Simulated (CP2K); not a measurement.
System: SiO2, space group P6_422, 9 atoms in the cell.

```cif
data_structure
_symmetry_space_group_name_H-M 'P6_422'
_symmetry_Int_Tables_number 181
_cell_length_a 5.0605
_cell_length_b 5.0605
_cell_length_c 5.5414
_cell_angle_alpha 90.000
_cell_angle_beta 90.000
_cell_angle_gamma 120.000
_cell_volume 122.90
loop_
_atom_site_label
_atom_site_type_symbol
_atom_site_symmetry_multiplicity
_atom_site_Wyckoff_symbol
_atom_site_fract_x
_atom_site_fract_y
_atom_site_fract_z
_atom_site_occupancy
Si1 Si 3 c 0.50000 0.00000 0.00000 1
O1 O 6 j 0.20861 0.79139 0.16667 1
```

Computed with CP2K 2026.2: r2SCAN, POTENTIAL_UZH Si GTH-SCAN-q4, O GTH-SCAN-q6; TZVP-MOLOPT-SCAN-GTH basis, no spin polarisation, no spin-orbit coupling, 6×6×5 k mesh, Fermi-Dirac smearing of 0.05 eV.

Predict the main features of the band structure. The path is Γ–M–K–Γ–A–L–H–A|L–M|K–H.

An insulator. The gap along this path is 6.27 eV and indirect, from the valence-band top between Γ and A to the conduction-band bottom at Γ; the smallest direct gap is 6.47 eV, at Γ. At M the top valence band lies only 0.01 eV lower. The top valence band spans 0.7 eV and the lowest conduction band 3.1 eV. The direct gaps are 8.40 eV at M, 9.75 eV at L and 8.15 eV at A.

The basis of atomic orbitals isn't converged, which shifts gaps and empty levels. LDA, GGA and most meta-GGA functionals understate gaps. The usual form of SiO2 is α-quartz.

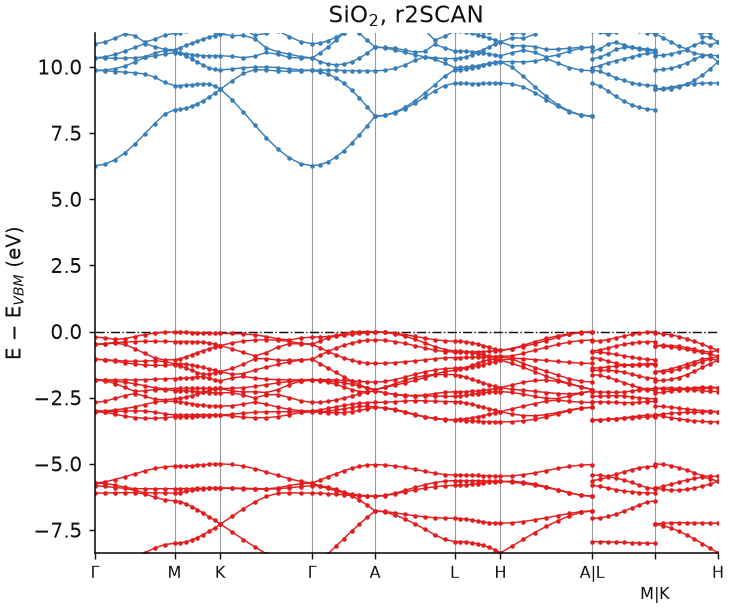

Band structure. Energies are counted from the top of the valence band.

Timing: the r2SCAN band structure behind this (9 atoms in its input) took 37 s of wall time on 3 MPI ranks of Arm Neoverse V2. The command was `OMP_NUM_THREADS=1 mpirun -n 3 cp2k.psmp -i sio2_bands.inp -o sio2_bands.out`. The host was shared with other jobs, which can slow a run.
